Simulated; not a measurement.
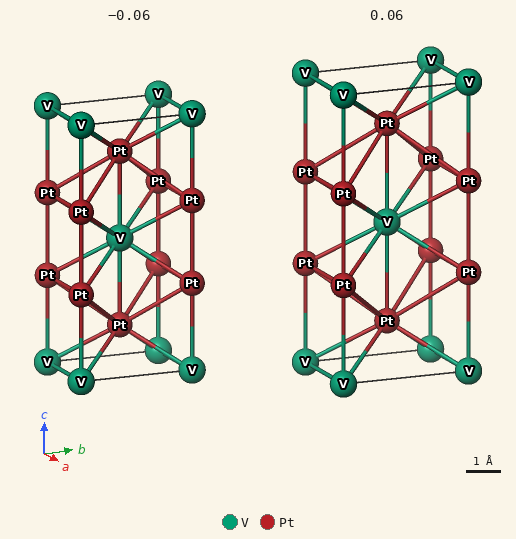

Crystalline VPt2 (set up in Immm), under equal strain along all axes (cell held, atoms relaxed), with energies (extrapolated to zero smearing) counted from the relaxed crystal, which is the row at zero. The picture shows the first and the last member. A ball-and-stick model of the cell of the calculation, seen slightly off an axis.

Computed with an electronic-structure code: DFT PBEsol, scalar-relativistic, plane waves, PAW. Settings: plane-wave cutoff 420 eV; k-point mesh 14 × 10 × 4; occupations gaussian; smearing width 0.1 eV; no spin polarisation; atoms relaxed in a fixed cell; force threshold 0.008 eV/Å.

| strain | energy (meV/atom) | a (Å) | b (Å) | c (Å) |
| --- | --- | --- | --- | --- |
| −0.06 | 507.57 | 2.545 | 3.557 | 7.802 |
| −0.04 | ? | ? | ? | ? |
| −0.02 | 47.77 | 2.653 | 3.709 | 8.134 |
| 0.0 | 0.00 | 2.707 | 3.784 | 8.300 |
| 0.02 | 41.12 | 2.762 | 3.860 | 8.466 |
| 0.04 | 151.81 | 2.816 | 3.936 | 8.632 |
| 0.06 | 315.92 | 2.870 | 4.011 | 8.798 |

**Fill in the missing row.**

A parabola through three neighbouring rows (−0.06, −0.02, 0.0) gives, with Lagrange weights, (0.3333)(507.57) + (1.0000)(47.77) + (−0.3333)(0.00) = 216.94 meV/atom. The calculation gives 207.67 meV/atom (a = 2.599 Å, b = 3.633 Å, c = 7.968 Å). The estimate is 9.27 meV/atom too high. From the first member to the last: Pt–V 2.641 → 3.004 Å, Pt–Pt 2.587 → 2.944 Å, Pt–Pt 2.545 → 2.870 Å.

The whole series:

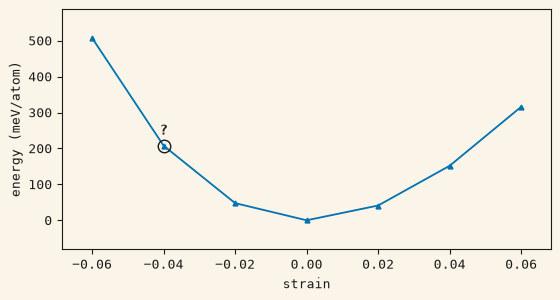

Whether another phase lies lower wasn't checked.

Wall-clock times with 6 atoms in the input, where recorded: PBEsol single point, 34 s; PBEsol relaxation (6 runs), 1.8 to 3.1 min each. They ran on one thread of Arm Neoverse V1. Launch command: `dft run input.yaml --threads 1 --pin off --max-ram 2560MiB --backend cpu --events-out ev --progress --plain --runs-dir out`. This isn't a like-for-like benchmark. The hosts were shared with other jobs. The program was a development build.
